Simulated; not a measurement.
Start from this file.

```cif
data_structure
_symmetry_space_group_name_H-M 'P 1'
_symmetry_Int_Tables_number 1
_cell_length_a 3.8572
_cell_length_b 3.8572
_cell_length_c 6.4696
_cell_angle_alpha 90.000
_cell_angle_beta 90.000
_cell_angle_gamma 120.000
_cell_volume 83.36
loop_
_atom_site_label
_atom_site_type_symbol
_atom_site_fract_x
_atom_site_fract_y
_atom_site_fract_z
_atom_site_occupancy
Si1 Si 0.00000 0.00000 0.86811 1
Si2 Si 0.66667 0.33333 0.34174 1
Ge1 Ge 0.00000 0.00000 0.53160 1
Ge2 Ge 0.66667 0.33333 0.00854 1
```

### Before looking at a picture, describe the arrangement of atoms.

The stoichiometry is SiGe. It is primitive hexagonal, space group P3m1 (No. 156). Cell content 2 Si, 2 Ge; Z = 2. The polyhedra are GeSi4 tetrahedra; they share corners. Si is coordinated by four Ge in a distorted tetrahedral arrangement at 2.16 to 2.54 Å. The coordination shell of Ge holds four Si in a distorted tetrahedral arrangement at 2.16 to 2.54 Å. The bonds build a three-dimensional framework.

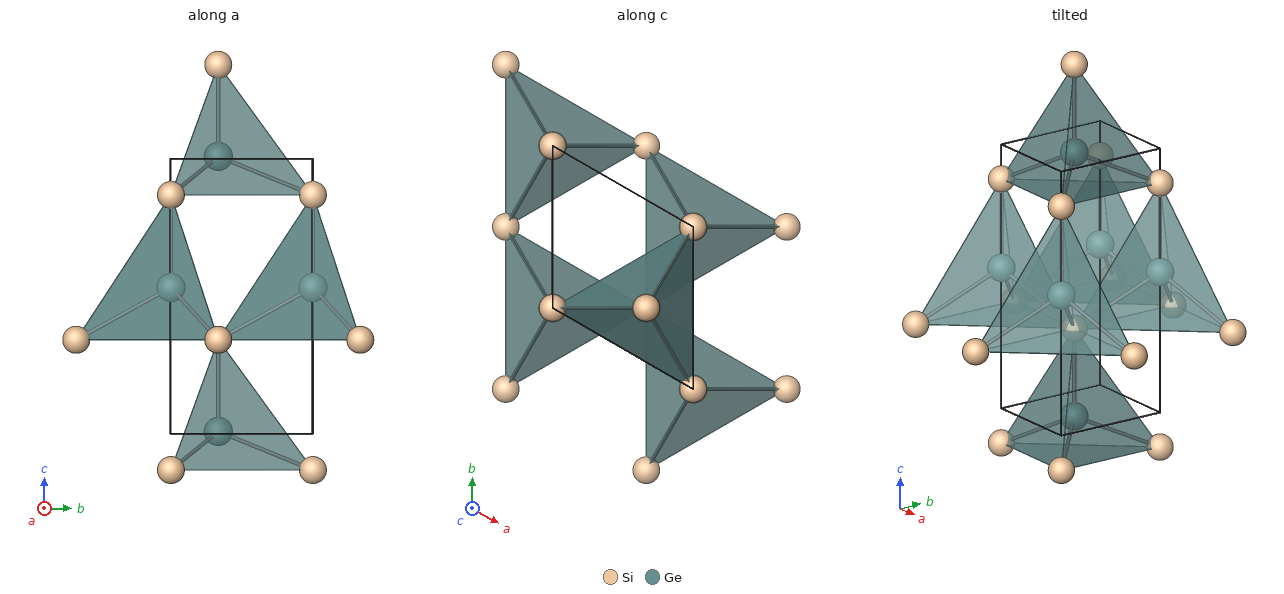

Shown here is a polyhedral view of the crystal, taken along the a axis, along the c axis and slightly off an axis. The conventional unit cell is outlined; an atom on or near a face, edge or corner is repeated at each equivalent position. A few atoms beyond the faces are included.

Origin of the cell: a structure listed in the Materials Project. The cell was then strained or its atoms displaced on purpose. It was the input of a calculation with the program.

At this level of theory the cell isn't at rest (force components up to 5.2 eV/Å), so its distances can differ from those at equilibrium, the more so the softer the solid.

Cost: the PBEsol single point behind this (4 atoms in its input) needed 28 s of wall time on one thread (processor not recorded). Launch command: `dft run input.yaml --threads 1 --pin off --max-ram 1331MiB --backend cpu --events-out ev --progress --plain --runs-dir out`. The program was a development build.
